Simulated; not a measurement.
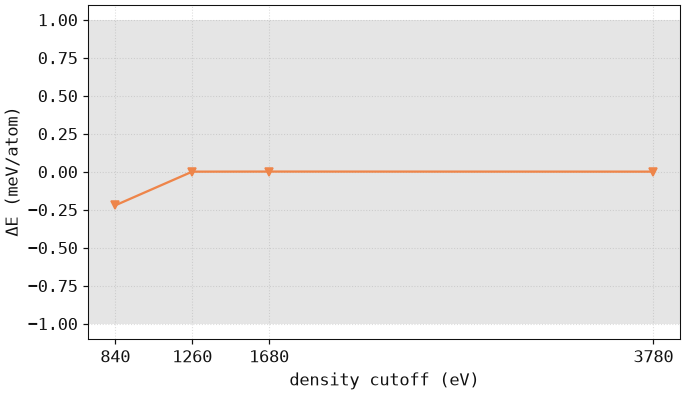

Scan of the density cutoff.
System: WS2 (P3m1, 9 atoms in the cell).
Method: DFT PBEsol, scalar-relativistic, plane waves, PAW; cutoff 420 eV, 12×12×1 k-mesh, Gaussian smearing of 0.02 eV.
ΔE is the free energy less its value at the largest setting, 3780 eV.
Dashed lines or grey bands mark the tolerance: 1 meV/atom.
The atoms sit off their equilibrium sites.

Q: What is enough for the free energy to 1 meV/atom?

A: The free energy is within 1 meV/atom of the largest setting's value at every setting shown, 840 eV included. The largest deviation is 0.2 meV/atom.

Run times: 4 timed runs behind this (PBEsol single point; inputs of 9 atoms) needed 10 to 16 s of wall time each, on 2 threads of Intel Xeon at 2.7 GHz. The hosts were shared with other jobs. The program was a development build.
